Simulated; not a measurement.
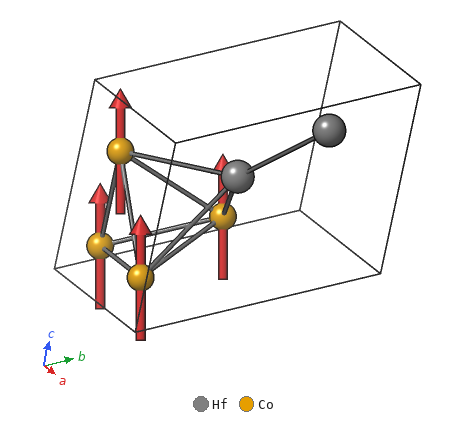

Crystal structure, ball-and-stick style, seen slightly off an axis. Atoms at the boundary of the simulation cell (the box) are drawn once for each face, edge or corner they touch. Arrows are the site magnetic moments above 0.25 μB; longer means larger, and red and blue are up and down (without spin-orbit coupling the axis itself is arbitrary).

This is the state reached for HfCo$_{2}$. Calculation details: unnamed code, DFT PBE, scalar-relativistic, plane waves, PAW; a basis cut at 420 eV, k-grid 10×10×10, Gaussian smearing of 0.1 eV, collinear spins.

**What do the arrows say about the order?**

Parallel main moments (within this cell). Site moments: 4 Co +0.8 μB. The net spin moment of the whole cell is 2.5 μB, including what lies between the atoms and on sites without an arrow.

Starting structure: a structure as deposited in the Crystallography Open Database. Earlier steps of the study may have refined or changed the cell and positions. It was run through an electronic-structure code as a DFT input.

Timing: the PBE single point behind this (6 atoms in its input) took 46 s (wall time) on one thread of Intel Xeon 6975P-C (Granite Rapids). Command: `dft run input.yaml --threads 1 --pin off --max-ram 2560MiB --backend cpu --events-out ev --progress --plain --runs-dir out`. The host was shared, so the time is rough. The program was a development build.
